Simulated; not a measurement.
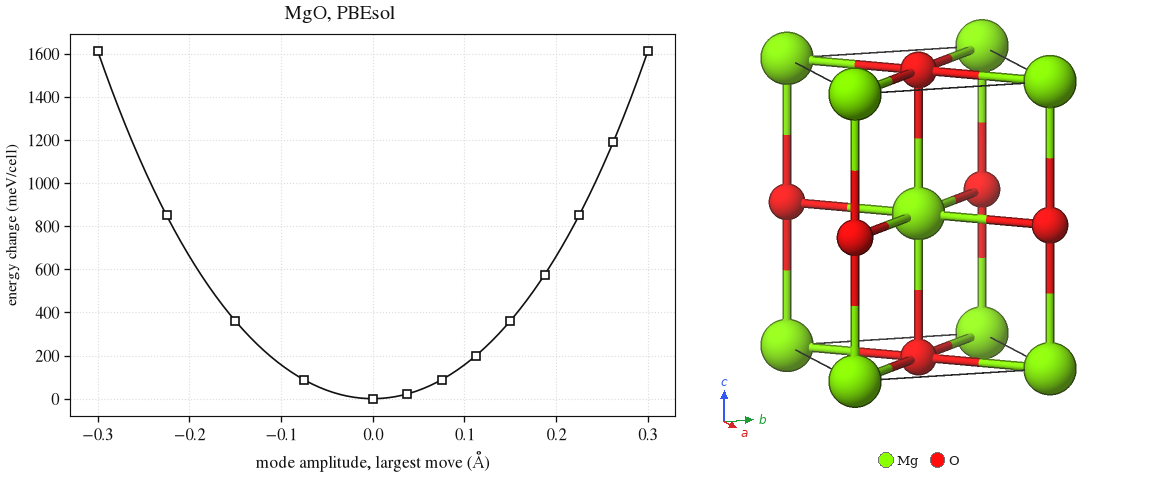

Plotted: energy change against mode amplitude for MgO, space group Fm-3m (No. 225). The cell is drawn beside the plot.

The given structure:
```
CELL_PARAMETERS angstrom
0.00000 -2.10711 -2.10711
0.00000 2.10711 -2.10711
4.21421 0.00000 0.00000
ATOMIC_POSITIONS crystal
Mg 0.50000 0.50000 0.50000
Mg 0.00000 0.00000 0.00000
O 0.50000 0.50000 0.00000
O 0.00000 0.00000 0.50000
```

Displacement pattern for amplitude 1 (x, y, z for each atom, in the order of the cell):
```json
{"atom": "Mg1", "x": "1.00", "y": "0.00", "z": "0.00"}
{"atom": "Mg2", "x": "-1.00", "y": "0.00", "z": "0.00"}
{"atom": "O3", "x": "-0.07", "y": "0.00", "z": "0.00"}
{"atom": "O4", "x": "0.07", "y": "0.00", "z": "0.00"}
```

Computed with an electronic-structure code: a normal mode of the cell frozen into a crystal at growing amplitude, by plane-wave density functional theory with PAW datasets, free energies less that of the undisturbed cell; scalar-relativistic. Level: PBEsol, no spin polarisation.

```json
{"setting": "wave cutoff", "value": "420 eV"}
{"setting": "k mesh", "value": "8×8×6"}
{"setting": "occupations", "value": "Gaussian"}
{"setting": "smearing width", "value": "0.05 eV"}
{"setting": "k shift", "value": "(0, 0, 0) (mesh steps)"}
{"setting": "start", "value": "relaxed"}
```

The points at mode amplitude −0.225, −0.075, 0.15 and 0.3 follow from computed ones by symmetry.

Is the given structure stable along this path?

Yes: the energy rises on both sides of the starting structure, which is therefore a minimum along this path.

What does the calculation give for the harmonic force constant k (E = k x²/2 near the start)?

30.9 eV/Å².

What does the calculation give for the phonon wavenumber?

415 cm⁻¹.

Time and hardware: 9 of the runs behind this (PBEsol single point; inputs of 4 atoms) needed 2.9 to 4 s of wall time each (median 3.9 s), on 2 threads of Intel Xeon at 2.5 GHz (Skylake/Cascade Lake). Launch command: `dft run input.yaml --threads 2 --pin off --max-ram 5120MiB --backend cpu --events-out ev --progress --plain --runs-dir out`. The hosts were shared, so the times are rough. The program was a development build.
